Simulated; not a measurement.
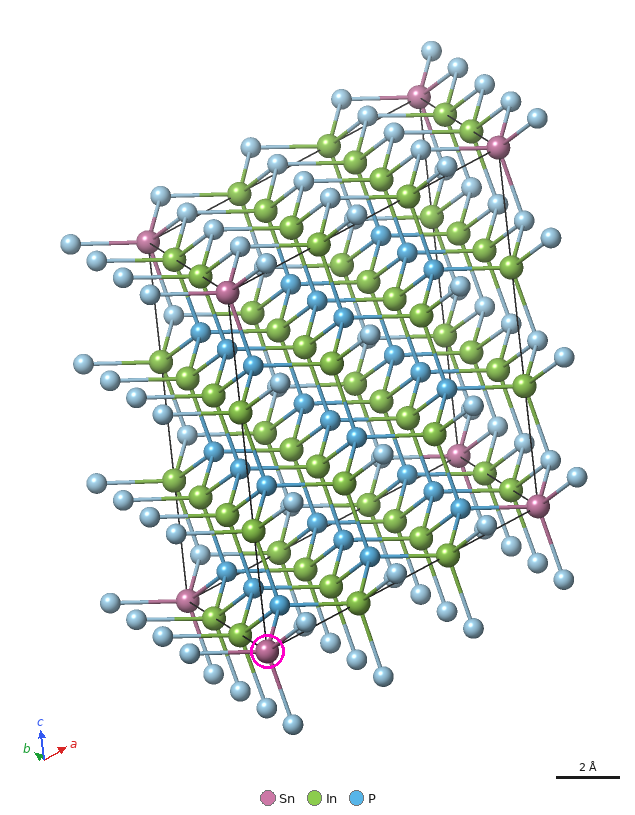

Drawn in the ball-and-stick manner and seen slightly off an axis. The edges of the simulation cell are marked. Bonded atoms from the next cells complete the picture, in fainter colours.

Treated as bonds: In–P up to 3.19 Å, P–Sn up to 3.19 Å (cut-off distances).

The composition is In$_{26}$SnP$_{27}$.

What is In bonded to?

Each In has four P in a tetrahedral arrangement at about 2.5 Å.

Identify the circled atom and its coordination.

It is the only tin atom in the cell, bonded to four P in a tetrahedral arrangement at about 2.5 Å.

Does the bonding give isolated units, chains, sheets or a framework?

The bonds build a three-dimensional framework.

What coordination do the elements have?

The sticks give these coordination numbers: P 4.

The structure comes from a structure as deposited in the Crystallography Open Database, repeated into a supercell with a point defect put in. The atoms were relaxed in a fixed cell with DFT, PBE, plane-wave PAW, scalar-relativistic, frozen cores.

The run behind this (54 atoms in its input) took 4.1 min on 4 threads of Arm Neoverse V1, with a peak memory of 6.5 GiB. Command: `dft run input.yaml --threads 4 --pin off --max-ram 8192MiB --backend cpu --events-out ev --progress --plain --runs-dir out`. The host was shared with other jobs. The program was a development build.
